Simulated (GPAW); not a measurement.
# CaCl2 (P4_2/mnm) in GPAW: a series of runs

Aim: see how the results for CaCl2 move with the level of theory and the settings. Levels: r2SCAN, TB-mBJ. Tasks: band structure, single point.

Everything below comes from runs of GPAW 26.7.0. Logs are shortened: lines on timing, memory, paths and dates and some standing lists are left out, and cuts for length are marked. The log counts tension as positive stress, the text compression.

**1. Starting point**

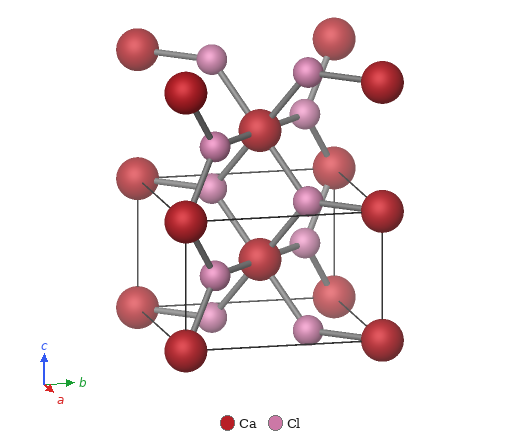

The structure, seen slightly off an axis (calcium red, chlorine pink).

The cell comes from a database or a generator and needn't be the stable form of this composition.

**2. Band structure, r2SCAN**

Input file run.py:

```python
from ase import Atoms
from ase.dft.bandgap import bandgap
from ase.io import write
from ase.units import GPa
from gpaw import GPAW, PW

atoms = Atoms(['Ca', 'Ca', 'Cl', 'Cl', 'Cl', 'Cl'],
              cell=[[6.40523845, 0.0, 0.0],
                    [0.0, 6.40523845, 0.0],
                    [0.0, 0.0, 4.18432545]],
              scaled_positions=[[0.0, 0.0, 0.0],
                                [0.5, 0.5, 0.5],
                                [0.19679613, 0.80320387, 0.5],
                                [0.30320387, 0.30320387, 0.0],
                                [0.80320387, 0.19679613, 0.5],
                                [0.69679613, 0.69679613, 0.0]],
              pbc=True)

calc = GPAW(mode=PW(600),
            xc='MGGA_X_R2SCAN+MGGA_C_R2SCAN',
            kpts={'size': (4, 4, 5), 'gamma': True},
            occupations={'name': 'fermi-dirac', 'width': 0.05},
            nbands=40,
            convergence={'density': 1e-05, 'energy': 1e-05},
            maxiter=150,
            txt='gpaw.txt')
atoms.calc = calc
energy = atoms.get_potential_energy()
forces = atoms.get_forces()
stress = atoms.get_stress()
calc.write('gs.gpw')
write('result.traj', atoms)
print(f'Energy: {energy:.6f} eV')
print('Forces (eV/A):')
print(forces.round(4))
print('Stress (GPa):', (stress / GPa).round(3))
print('Fermi level:', round(calc.get_fermi_level(), 4), 'eV')
print(f'Gap: {bandgap(calc)[0]:.4f} eV, direct: {bandgap(calc, direct=True)[0]:.4f} eV')

path = atoms.cell.bandpath('GXMGZRAZ,XR,MA', npoints=60, eps=1e-4)
bs_calc = calc.fixed_density(kpts=path, symmetry='off', nbands=69,
                             convergence={'bands': 'CBM+6.0', 'eigenstates': 1e-6}, txt='bands.txt')
bs = bs_calc.band_structure()
bs.write('bs.json')
print(f'Gap on the path: {bandgap(bs_calc)[0]:.4f} eV')
```

Potentials or basis: GPAW PAW data sets (gpaw-data 1.2.1), pw.

Started as:

```bash
> OMP_NUM_THREADS=1 python run.py
```

gpaw.txt:

```text
__  _  _
 | _ |_)|_||  |
 |__||  | ||/\| - 26.7.0

Input parameters:
  mode=PW(ecut=600.0),
  convergence={'density': 1e-05, 'energy': 1e-05},
  kpts=MonkhorstPack(size=(4, 4, 5), gamma=True),
  maxiter=150,
  nbands=40,
  occupations=Occupations(name='fermi-dirac', width=0.05),
  xc=XC(name='MGGA_X_R2SCAN+MGGA_C_R2SCAN')

Diagonalizing LCAO Hamiltonian
Converting LCAO to pw mode
     .---------------.
    /|               |
   / |               |
  /  | Cl            |
 *   |               |
 |   .-----Ca--------.
 |  /          Cl   /
 | /               /
 |/    Cl         /
 Ca--------------*

Atoms  # Å, Bohr magnetons
|   | symbol |        x |        y |        z |    initial magnetic moments |
|---|--------|----------|----------|----------|-----------------------------|
| 0 |     Ca | 0.000000 | 0.000000 | 0.000000 | ( 0.0000,  0.0000,  0.0000) |
| 1 |     Ca | 3.202619 | 3.202619 | 2.092163 | ( 0.0000,  0.0000,  0.0000) |
| 2 |     Cl | 1.260526 | 5.144712 | 2.092163 | ( 0.0000,  0.0000,  0.0000) |
| 3 |     Cl | 1.942093 | 1.942093 | 0.000000 | ( 0.0000,  0.0000,  0.0000) |
| 4 |     Cl | 5.144712 | 1.260526 | 2.092163 | ( 0.0000,  0.0000,  0.0000) |
| 5 |     Cl | 4.463145 | 4.463145 | 0.000000 | ( 0.0000,  0.0000,  0.0000) |

Unit cell  # Å
| periodic |        x |        y |        z |  lengths |    angles |
|----------|----------|----------|----------|----------|-----------|
|      yes | 6.405238 | 0.000000 | 0.000000 | 6.405238 | 90.000000 |
|      yes | 0.000000 | 6.405238 | 0.000000 | 6.405238 | 90.000000 |
|      yes | 0.000000 | 0.000000 | 4.184325 | 4.184325 | 90.000000 |

Number of symmetries: 8
Symmetry operations  # r_c * U_cc + t_c -> r_c
|   | kind |            matrix            |
|---|------|------------------------------|
| 0 |  E   |  1, 0, 0,  0, 1, 0,  0, 0, 1 |
| 1 |  σ   |  1, 0, 0,  0, 1, 0,  0, 0,-1 |
| 2 |  σ   |  0, 1, 0,  1, 0, 0,  0, 0, 1 |
| 3 |  C2  |  0, 1, 0,  1, 0, 0,  0, 0,-1 |
| 4 |  σ   |  0,-1, 0, -1, 0, 0,  0, 0, 1 |
| 5 |  C2  |  0,-1, 0, -1, 0, 0,  0, 0,-1 |
| 6 |  C2  | -1, 0, 0,  0,-1, 0,  0, 0, 1 |
| 7 |  i   | -1, 0, 0,  0,-1, 0,  0, 0,-1 |

BZ-sampling:
  Number of BZ points: 80
  Number of IBZ points: 21

  Monkhorst-Pack size: [4, 4, 5]
  Monkhorst-Pack shift: [0.125, 0.125, 0.0]

K-points  # in reciprocal-cell coordinates
|     |                                coordinates |     weight |
|-----|--------------------------------------------|------------|
|   0 | (  0.00000000,   0.00000000,   0.00000000) | 0.01250000 |
|   1 | (  0.00000000,   0.00000000,   0.20000000) | 0.02500000 |
|   2 | (  0.00000000,   0.00000000,   0.40000000) | 0.02500000 |
|   3 | (  0.25000000,  -0.25000000,   0.00000000) | 0.02500000 |
|   4 | (  0.25000000,  -0.25000000,   0.20000000) | 0.05000000 |
|   5 | (  0.25000000,  -0.25000000,   0.40000000) | 0.05000000 |
|   6 | (  0.25000000,   0.00000000,   0.00000000) | 0.05000000 |
|   7 | (  0.25000000,   0.00000000,   0.20000000) | 0.10000000 |
|   8 | (  0.25000000,   0.00000000,   0.40000000) | 0.10000000 |
|   9 | (  0.25000000,   0.25000000,   0.00000000) | 0.02500000 |
| ... |                                            |            |
|  20 | (  0.50000000,   0.50000000,   0.40000000) | 0.02500000 |

Plane wave coefficients: 5748
Cutoff: 600.0 eV

Spin-components: 1 (collinear spins)
Bands:           40
Projectors:      30
Spin-degeneracy: 2
Datatype:        complex128

Parallelization:
  kpt:    1
  domain: 1
  band:   1

Density:
  Valence electrons: 48.0
  Components: 1
  Grid points: [40 40 24]
  Charge: 0.0  # |e|

Potential:
  Grid points: [40 40 24]

species:
  Ca:
    name:    Calcium
    Z:       20.0
    valence: 10
    core:    10
    charge:  0.0  # [|e|]
    compensation charges:
      type: gauss
      rc: 0.37  # [Å]
      lmax: 2
    cutoffs:
      filter: 2.10  # [Å]
      core: 1.17  # [Å]
    projectors
    | kind |    occ | energy [eV] | rcut [Å] |
    |------|--------|-------------|----------|
    |   3s |  2.000 |     -47.086 |    1.175 |
    |   4s |  2.000 |      -3.766 |    1.175 |
    |   3p |  6.000 |     -28.008 |    1.154 |
    |    p |        |      -0.797 |    1.154 |
    |    d |        |       0.000 |    0.937 |

    Using partial waves for Ca as LCAO basis

  Cl:
    name:    Chlorine
    Z:       17.0
    valence: 7
    core:    10
    charge:  0.0  # [|e|]
    compensation charges:
      type: gauss
      rc: 0.25  # [Å]
      lmax: 2
    cutoffs:
      filter: 1.40  # [Å]
      core: 1.49  # [Å]
    projectors
    | kind |    occ | energy [eV] | rcut [Å] |
    |------|--------|-------------|----------|
    |   3s |  2.000 |     -20.689 |    0.794 |
    |   3p |  5.000 |      -8.594 |    0.794 |
    |    s |        |       6.523 |    0.794 |
    |    p |        |      18.617 |    0.794 |
    |    d |        |       0.000 |    0.794 |

    Using partial waves for Cl as LCAO basis

Reference energy: -87241.536047  # eV

eigensolver:
  PPCG
  Converge bands: occupied
  niter=2

density mixing:
  MSR1-Mixer
  Pratt-step length: 0.05
  Maximum mixing coefficient: 0.75
  Old densities: 10
  SVD Regularization: 0.005
  Good broyden scale: 1.0
  Trust region scale: 1.0
  Backstep threshold: 4.0
  History deletion threshold: 6.0
  Fourier metric: weight=20.0, sigma=0.015

occupation numbers:
  Fermi-Dirac:
    width: 0.0500  # eV

poisson solver:
  ecut: 4800.0  # eV

xc functional:
  name: MGGA_X_R2SCAN+MGGA_C_R2SCAN with 2 nearest neighbor stencil

convergence criteria:
[... 6 lines left out ...]
|iter     | |      energy | eigst |  dens |
|---------|-|-------------|-------|-------|
|iter:   1| |  -65.699836 | +0.39 |       |
|iter:   2| |  -53.489261 | -1.11 | -1.28 |
|iter:   3| |-531373.089882 | +4.70 | -1.25 |
|iter:   4| |  -71.135223 | +2.37 | +1.53 |
|iter:   5| |  -50.199782 | +1.23 | -0.36 |
|iter:   6| |  -53.794139 | -0.54 | -1.71 |
|iter:   7| |  -53.670760 | -2.01 | -1.51 |
|iter:   8| |  -53.607527 | -3.26 | -1.71 |
|iter:   9| |  -53.533716 | -3.30 | -1.76 |
|iter:  10| |  -53.485915 | -3.14 | -1.89 |
|iter:  11| |  -53.474193 | -3.63 | -2.07 |
|iter:  12| |  -53.470591 | -4.33 | -2.26 |
|iter:  13| |  -53.466671 | -4.04 | -2.38 |
|iter:  14| |  -53.465854 | -4.47 | -2.74 |
|iter:  15| |  -53.465778 | -5.20 | -3.27 |
|iter:  16| |  -53.465778c| -6.62 | -4.46 |
|iter:  17| |  -53.465778c| -7.80c| -4.90 |
|iter:  18| |  -53.465778c| -8.30c| -5.29c|

Converged in 18 steps
Energy contributions relative to reference atoms: (reference = -87241.536047)

Energy contributions:
  Kinetic:           4.195631
  Coulomb:          -2.216769
  Zero:             -1.480947
  External:          0.000000
  Xc:              -53.963693
  Entropy:           0.000000
  Spinorbit:         0.000000
  ----------------------------
  Free energy:     -53.465778
  Extrapolated:    -53.465778

dipole moment: (-21.169779, -21.169779, -45.123993)  # |e|*Ang

Fermi level: 3.231
Eigenvalues  # (at kpt = [0.000, 0.000, 0.000])
| band index |      eig [eV] | occ [0-2] |
|------------|---------------|-----------|
|          0 |       -39.930 |     2.000 |
|        ... |               |           |
|         16 |        -1.352 |     2.000 |
|         17 |        -1.248 |     2.000 |
|         18 |        -1.248 |     2.000 |
|         19 |        -1.239 |     2.000 |
|         20 |        -0.518 |     2.000 |
|         21 |        -0.264 |     2.000 |
[... 8 lines left out ...]
|         30 |         7.551 |     0.000 |
|         31 |         7.959 |     0.000 |
|        ... |               |           |
|         39 |        11.321 |     0.000 |

Gap: 5.923 eV
Transition (v -> c):
  (s=0, k=0, n=23, [0.00, 0.00, 0.00]) -> (s=0, k=0, n=24, [0.00, 0.00, 0.00])
No difference between direct/indirect transitions

Forces  # eV/Ang
|        x |        y |       z |
|----------|----------|---------|
| -0.00000 |  0.00000 | 0.00000 |  # Ca   0
|  0.00000 | -0.00000 | 0.00000 |  # Ca   1
|  0.00199 | -0.00199 | 0.00000 |  # Cl   2
| -0.00204 | -0.00204 | 0.00000 |  # Cl   3
| -0.00199 |  0.00199 | 0.00000 |  # Cl   4
|  0.00204 |  0.00204 | 0.00000 |  # Cl   5

Stress tensor  # eV/Ang^3
|        x |        y |        z |
|----------|----------|----------|
| 0.000636 | 0.000000 | 0.000000 |
| 0.000000 | 0.000636 | 0.000000 |
| 0.000000 | 0.000000 | 0.001271 |

# Writing to gs.gpw (mode='')
```

It took 19 min on 1 thread of Arm Neoverse V2, shared host; peak memory 0.87 GiB.

Results:

* Free energy: -53.4658 eV
* Pressure: -0.1 GPa
* Band gap on the k mesh: 5.92 eV, direct
* Band gap along the path: 5.92 eV, direct

Forces on the atoms (eV/Å):
```
Ca   0.000  0.000  0.000
Ca   0.000  0.000  0.000
Cl   0.002 -0.002  0.000
Cl  -0.002 -0.002  0.000
Cl  -0.002  0.002  0.000
Cl   0.002  0.002  0.000
```

Stress tensor (GPa, compression positive):
```
-0.10  0.00  0.00
 0.00 -0.10  0.00
 0.00  0.00 -0.20
```

Levels at the corners of the path, in eV from the valence-band top:
```tsv
point	band 20	band 21	band 22	band 23	band 24	band 25	band 26	band 27	band 28	band 29
Γ	-1.24	-0.52	-0.27	-0.27	0.00	5.92	6.13	6.59	6.91	6.91
X	-1.15	-0.84	-0.84	-0.32	-0.32	6.35	6.35	7.19	7.19	7.22
M	-0.88	-0.66	-0.66	-0.64	-0.64	6.22	6.22	6.96	6.96	7.41
Γ	-1.24	-0.52	-0.27	-0.27	0.00	5.92	6.13	6.59	6.91	6.91
Z	-1.13	-0.84	-0.84	-0.66	-0.66	6.92	6.92	6.95	6.95	7.25
R	-1.33	-0.68	-0.68	-0.51	-0.51	6.26	6.26	7.22	7.22	7.65
A	-1.11	-0.51	-0.51	-0.36	-0.36	6.78	6.78	6.80	6.80	7.49
Z	-1.13	-0.84	-0.84	-0.66	-0.66	6.92	6.92	6.95	6.95	7.25
X	-1.15	-0.84	-0.84	-0.32	-0.32	6.35	6.35	7.19	7.19	7.22
R	-1.33	-0.68	-0.68	-0.51	-0.51	6.26	6.26	7.22	7.22	7.65
M	-0.88	-0.66	-0.66	-0.64	-0.64	6.22	6.22	6.96	6.96	7.41
A	-1.11	-0.51	-0.51	-0.36	-0.36	6.78	6.78	6.80	6.80	7.49
```

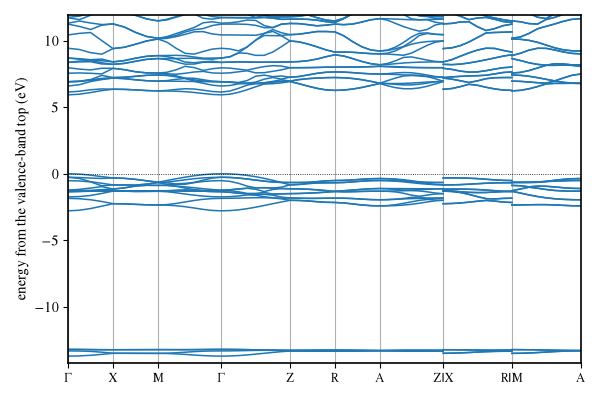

Bands along the path. Deeper bands lie below the picture.

Caveat: the PAW data sets were made with another functional, which shifts forces and pressure a little. r2SCAN opens gaps a little over a GGA but as a rule still falls short of measured ones.

(Continued in part 2 of 2.)
